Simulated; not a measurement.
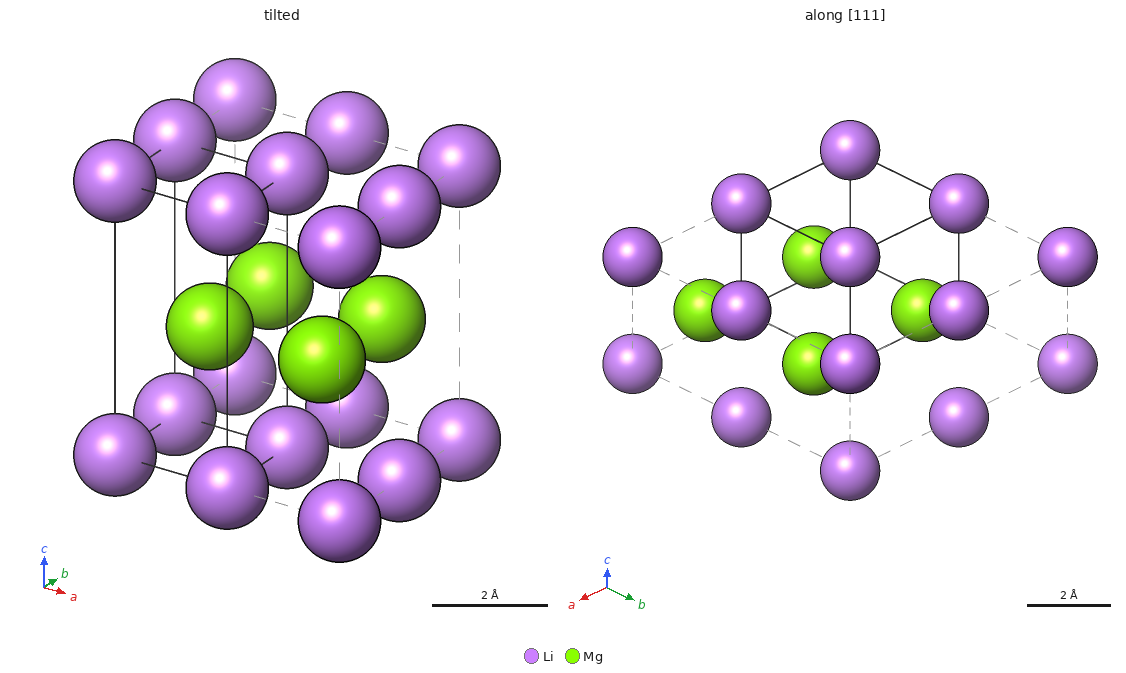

View slightly off an axis and along [111], drawn as a spheres-only model. Shown are 2×2×1 repeats of the conventional unit cell, one of them outlined in solid lines.

Chemical formula LiMg. Space group P-6m2 (No. 187), lattice primitive hexagonal. With Z = 1, the cell contains 1 Li, 1 Mg. Li sits among six Li and six Mg in an anticuboctahedral arrangement (about 3.1 Å to Li, 3.0 Å to Mg). The neighbours of Mg are six Li and six Mg in an anticuboctahedral arrangement (about 3.0 Å to Li, 3.1 Å to Mg).

Starting structure: a structure listed in the Materials Project. What is shown is the relaxed result from DFT LDA, scalar-relativistic, plane waves, PAW.

Timing: the LDA cell relaxation behind this took 72 s (wall time) on 2 threads of Intel Xeon at 2.5 GHz (Skylake/Cascade Lake). Shared host; development build.
